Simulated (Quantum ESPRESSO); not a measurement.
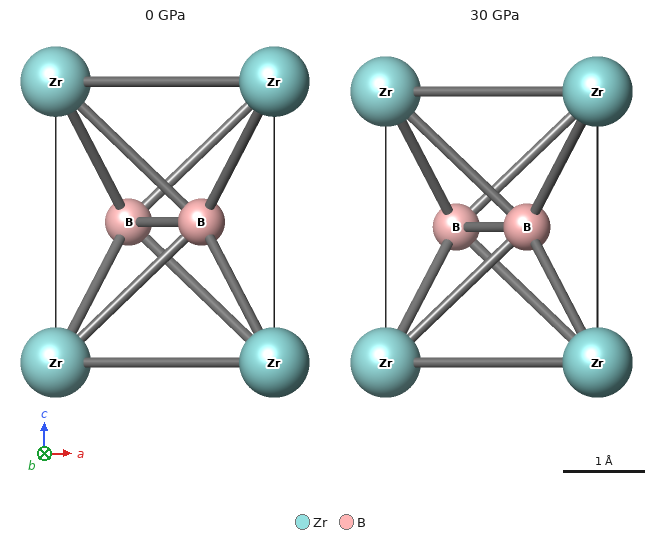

Solid ZrB2 (set up in P6/mmm), relaxed (cell and atoms) at several target pressures. The picture shows the first and the last member. The picture is a ball-and-stick view of the cell of the calculation, seen along the b axis.

Computed with Quantum ESPRESSO 7.5: PBEsol, GBRV 1.5 PBEsol. Set-up: plane-wave cutoff 707.5 eV; k-point mesh 10 × 10 × 8; occupations fermi-dirac; smearing width 0.05 eV; no spin polarisation.

```csv
pressure (GPa),volume (Å³/atom),a (Å),c (Å)
0,10.075,3.154,3.509
2,?,?,?
5,9.882,3.134,3.484
10,9.706,3.117,3.462
20,9.394,3.084,3.421
30,9.124,3.056,3.385
```

Estimate the missing row from the others, and compare with the calculation.

Murnaghan's form V = V₀(1 + B′P/B₀)^(−1/B′), with V₀ = 10.075 Å³ from the row at zero pressure, fits the other rows with B₀ = 250 GPa and B′ = 3.77 (largest miss 0.001 Å³). At 2 GPa it gives 10.075 × (1 + 3.77 × 2/250)^(−1/3.77) = 9.996 Å³ per atom. The calculation gives 9.996 Å³/atom (a = 3.146 Å, c = 3.499 Å). The estimate is right to the digits shown. From the first member to the last: Zr–Zr 3.509 → 3.385 Å, Zr–Zr 3.154 → 3.056 Å, B–Zr 2.529 → 2.445 Å.

The whole series:

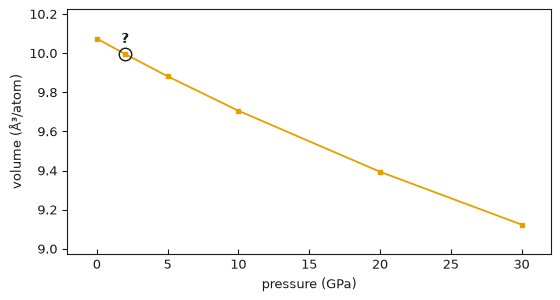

Whether another phase lies lower wasn't checked.

Run times: 6 timed runs behind this (PBEsol cell relaxation; inputs of 3 atoms) took 44 to 55 s of wall time each (median 45 s), on 2 MPI ranks of Arm Neoverse V2. Launch command: `OMP_NUM_THREADS=1 mpirun -n 2 pw.x -nk 2 -in pw.in > pw.out`. The hosts were shared with other jobs.
